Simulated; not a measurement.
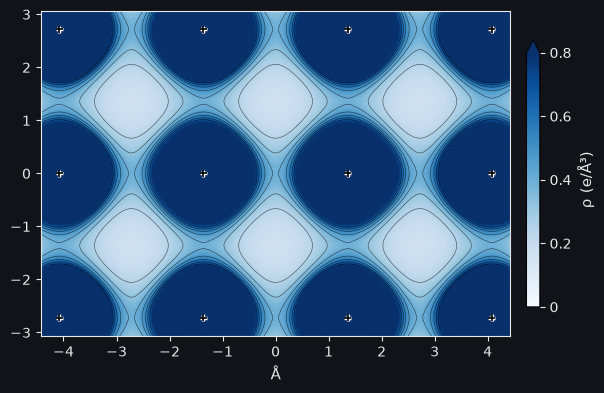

The valence pseudo-density on a plane through atoms (crosses mark nuclei in the plane).

These are results of Kohn-Sham DFT of a periodic cell, LDA, built-in PAW, not measurements.

Candidates:
A. Si, a = 6.57 Å, b = 6.57 Å, c = 6.57 Å, α = 90.00°, β = 90.00°, γ = 90.00°. Space group Ia-3; a cell that goes back to a database of computed crystals (as listed there, or changed since), not necessarily the ambient phase.
B. Nb, a = 2.72 Å, b = 2.72 Å, c = 2.72 Å, α = 90.00°, β = 90.00°, γ = 90.00°. Space group Pm-3m; a generated structure, not necessarily the stable one; computed pressure about −8 GPa in this cell.

**Which system is this?**

Candidate B: Nb on the (001) plane of the conventional cell, which holds Nb. Nb–Nb (2.72 Å): the density is about 0.39 e/Å³ at the midpoint.

Of two timed runs behind this, the shorter took 0.6 s of wall time and the longer 14 s, on 2 to 4 threads of Arm Neoverse V2 or Intel Xeon at 2.5 GHz (Skylake/Cascade Lake). The hosts were shared, and the program was a development build.
